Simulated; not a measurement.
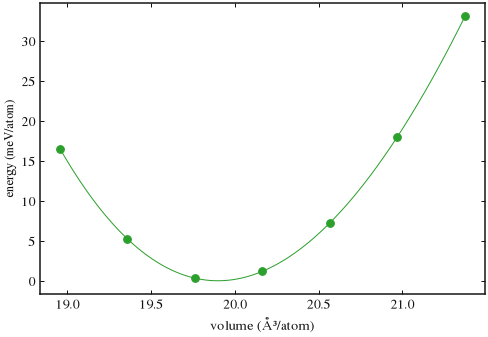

The plot gives the computed energy against volume.

Method: plane-wave DFT, no spin polarisation; energies at scaled volumes of the given cell, shape and fractions fixed, counted from the fit's minimum, third-order Birch-Murnaghan fit. Level: r2SCAN50.

Question: For which of these solids was it computed?
A. GaSb, F-43m (No. 216)
B. InP, F-43m (No. 216)
C. Si, Fd-3m (No. 227)

Answer: C, Si: energy from 0.33 meV/atom to 33.07 meV/atom, V0 19.9 Å³/atom, B0 109 GPa. The others give: GaSb, energy from 0.04 meV/atom to 35.47 meV/atom, V0 27.96 Å³/atom, B0 65.1 GPa; InP, energy from 0.22 meV/atom to 24.83 meV/atom, V0 25.02 Å³/atom, B0 81 GPa.

For GaSb, limits of the calculation: coarse k mesh.

For InP, limits of the calculation: coarse k mesh.

For Si, limits of the calculation: coarse k mesh.

Timing: 3 timed runs behind this (r2SCAN50 equation of state; inputs of 2 atoms) took 38 s to 3.3 min of wall time each, on 2 threads of various Arm Neoverse and Intel Xeon processors. The hosts were shared with other jobs. The program was a development build.
